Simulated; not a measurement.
Here is a crystal structure:

```cif
data_structure
_symmetry_space_group_name_H-M 'P 1'
_symmetry_Int_Tables_number 1
_cell_length_a 4.0462
_cell_length_b 4.0462
_cell_length_c 4.1662
_cell_angle_alpha 89.435
_cell_angle_beta 90.565
_cell_angle_gamma 90.888
_cell_volume 68.19
loop_
_atom_site_label
_atom_site_type_symbol
_atom_site_fract_x
_atom_site_fract_y
_atom_site_fract_z
_atom_site_occupancy
Cd1 Cd 0.97880 0.97880 0.00000 1
Sr1 Sr 0.50000 0.50000 0.50000 1
```

> Work out the structure from the coordinates.

Chemical formula SrCd. Strictly the space group is C2 (No. 5, within 0.01 Å). It is a distorted form of a primitive cubic structure, space group Pm-3m (No. 221) within 0.25 Å: caesium chloride (CsCl, B2) type. Cell content 1 Sr, 1 Cd; Z = 1. About every Cd there are eight Sr in a cubic arrangement at 3.42 to 3.62 Å. Each Sr has eight Cd in a cubic arrangement at 3.42 to 3.62 Å. The bonds build a three-dimensional framework.

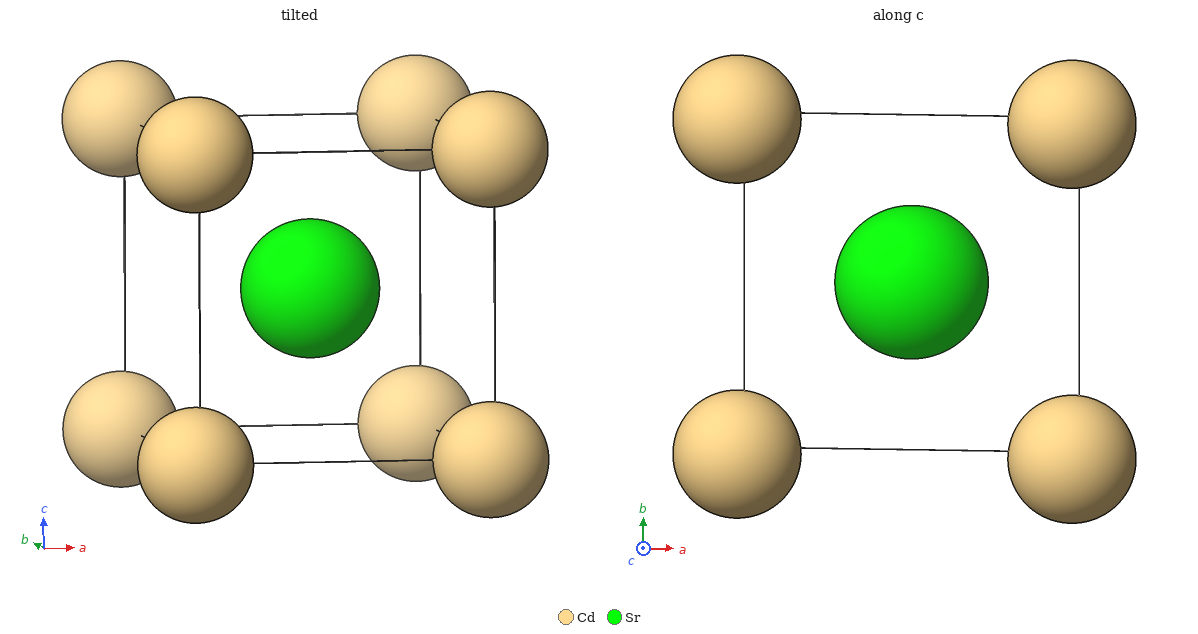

Drawn in the spheres-only manner and seen slightly off an axis and along the c axis. The unit cell is outlined; an atom on or near a face, edge or corner is repeated at each equivalent position.

It goes back to a structure as deposited in the Crystallography Open Database. The cell was then strained or its atoms displaced on purpose. An electronic-structure calculation with the program was run on it.

The PBEsol single point behind this (2 atoms in its input) took 43 s of wall time on one thread (processor not recorded). Command: `dft run input.yaml --threads 1 --pin off --max-ram 1331MiB --backend cpu --events-out ev --progress --plain --runs-dir out`. The program was a development build.
